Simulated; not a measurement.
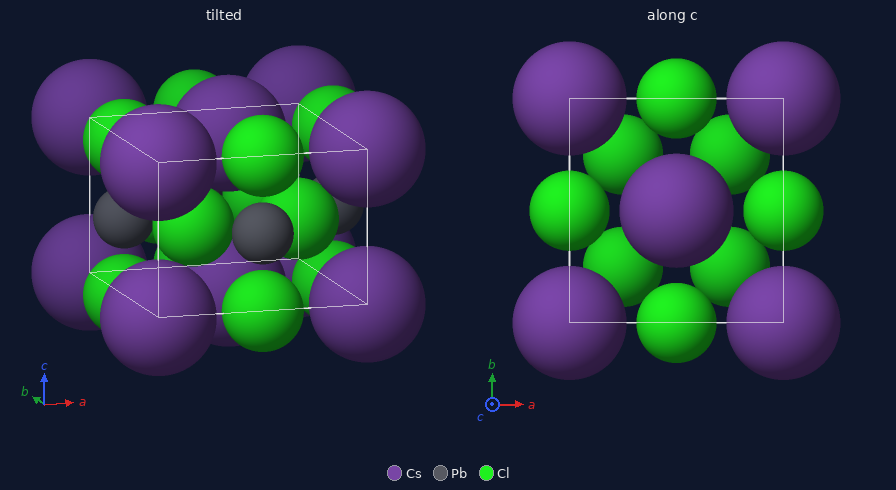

Shown here is a space-filling view of the crystal, taken slightly off an axis and along the c axis. Thin lines show the conventional unit cell, with boundary atoms drawn in all their periodic places.

CsPbCl₃, space group Cmmm (No. 65), a = 7.834 Å, b = 8.222 Å, c = 5.677 Å, α = 90.00°, β = 90.00°, γ = 90.00°. The cell started as a structure based on an entry of the Crystallography Open Database. The cell was then strained or its atoms displaced on purpose. It was the input of a calculation with the program.

This one geometry was computed with an electronic-structure code (DFT, plane waves, PAW) at three levels of theory: PBE, HSE06 and r2SCAN. It was relaxed with r2SCAN and then strained.

How does the band gap change with the level of theory?

Answer. PBE: a gap of 2.00 eV, direct; r2SCAN: a gap of 2.36 eV, direct; HSE06: a gap of 2.69 eV, direct.

Collect the results in a table.

Answer.
| level | cutoff (eV) | k-mesh of the run's cell | gap (eV) | pressure (GPa) |
| --- | --- | --- | --- | --- |
| PBE | 420 | 4×4×4 | 2.00 | 0.8 |
| HSE06 | 420 | 4×4×4 | 2.69 | 0.4 |
| r2SCAN | 500 | 4×4×4 | 2.36 | 0.0 |

Gaps are taken on the k-mesh, the band path or extra points of each run.

Wall time of the runs with 5 atoms in the input: PBE single point, 2.8 s; r2SCAN single point, 6 s; HSE06 single point, 1.8 min. They ran on 4 threads of Arm Neoverse V1. The times give a sense of scale, and aren't a controlled comparison. The hosts were shared, and the program was a development build.
